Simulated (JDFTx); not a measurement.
**NaF: 7 runs along one coordinate**

System: NaF (2 atoms in the cell).
Method: Kohn-Sham DFT of a periodic cell, RPBE, PseudoDojo-SR-PBE-0.5-standard, no spin polarisation (JDFTx 1.7.0 (patched build)).

The 7 runs differ only in the geometry, by an even scaling of the cell at fixed fractional positions. The structure derives from an entry of the Crystallography Open Database.

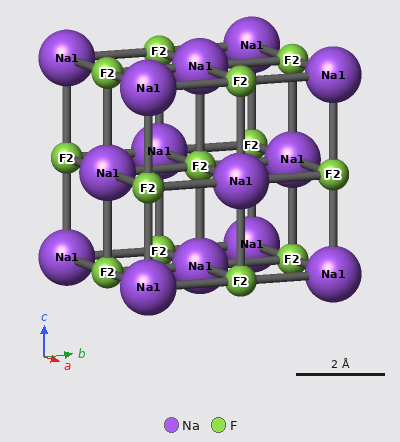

Figure 1. The structure of run 4 (ball-and-stick view of the cell 4 times as large as that of the calculation, set on its symmetry axes, seen slightly off an axis; atoms are numbered from 1 in the order of the input).

**Input of run 4**
```
lattice Face-Centered Cubic 8.7683292183
coords-type Lattice
ion Na     0.0000000000     0.0000000000     0.0000000000 1
ion F      0.5000000000     0.5000000000     0.5000000000 1

ion-species pseudo/Na.upf
ion-species pseudo/F.upf
elec-cutoff 44 352
elec-ex-corr gga-x-rpbe gga-c-pbe
kpoint-folding 10 10 10
elec-smearing Fermi 0.0018374661
elec-n-bands 14
electronic-SCF nIterations 100 energyDiffThreshold 1e-09
electronic-minimize nIterations 30 energyDiffThreshold 1e-7
forces-output-coords Cartesian

dump-name run.$VAR
dump End Ecomponents EigStats BandEigs Kpoints Forces Stress
```

Command:
```bash
jdftx -c 1 -i NaF.in -o NaF.out
```

Lattice vectors (Å) and fractional positions of run 4:
```
   0.000000    2.320000    2.320000
   2.320000    0.000000    2.320000
   2.320000    2.320000    0.000000
Na  0.000000  0.000000  0.000000
F   0.500000  0.500000  0.500000
```

Run 6 has the same physical settings and fractional positions; its lattice vectors (Å) are:
```
   0.000000    2.350530    2.350530
   2.350530    0.000000    2.350530
   2.350530    2.350530    0.000000
```

**Results, with one run withheld**

```tsv
run	volume per atom (Å³)	free energy per atom, from the lowest run given (meV)	pressure (GPa)	gap on the mesh (eV)
1	11.738	51.47	9.52	7.04
2	11.988	37.84	7.98	6.91
3	12.237	26.55	6.58	6.80
4	12.487	17.28	5.32	6.68
5	12.737	9.88	4.18	6.57
6	12.987	?	?	?
7	13.236	0.00	2.21	6.37
```

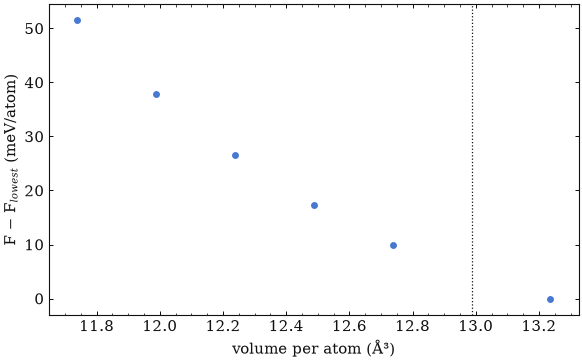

Figure 2. Free energy per atom of the runs given; the dotted line marks run 6.

What should run 6 give?

A cubic polynomial in V^(−2/3) (the Birch–Murnaghan form), fitted to the 6 runs given, misses them by under 0.01 meV per atom. With x = V^(−2/3) − 0.18678 Å⁻², it reads F = 20.713 + 3604.2 x + 1.299e+05 x² + 1.8157e+05 x³ (meV per atom). At run 6 it gives 4.17 meV per atom, and the run itself gives 4.17. The slope of the fit gives a pressure −dF/dV of 3.15 GPa there, and the run prints 3.15 GPa. The fit has no minimum inside this range. The gap on the mesh goes, without turning, from 7.04 eV in run 1 to 6.37 eV in run 7; run 6 has 6.47 eV. These are gaps of this functional on this mesh, which can miss the band edges; they aren't the measured gap.

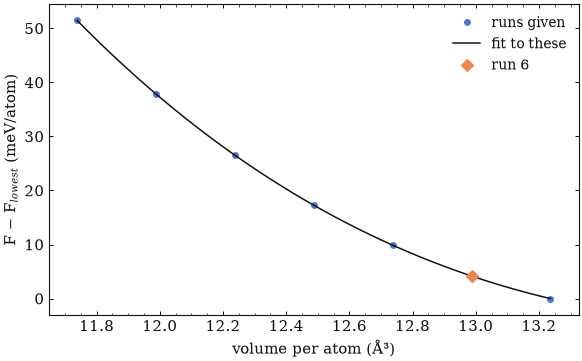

Figure 3. The fit and the withheld run.

**Some lines of the output (run 6)**
```
[...]
unit cell volume = 175.277
     Etot =      -69.9126660641581168
	HOMO-LUMO gap: +0.237717
	Optical gap  : +0.237717 at state 0 ( [ +0.000000 +0.000000 +0.000000 ] spin 0 )
```

Run times: 7 timed runs behind this (RPBE equation of state; inputs of 2 atoms) needed 69 to 71 s of wall time each (median 70 s), on one thread of Arm Neoverse V1. The hosts were shared, so the times are rough.
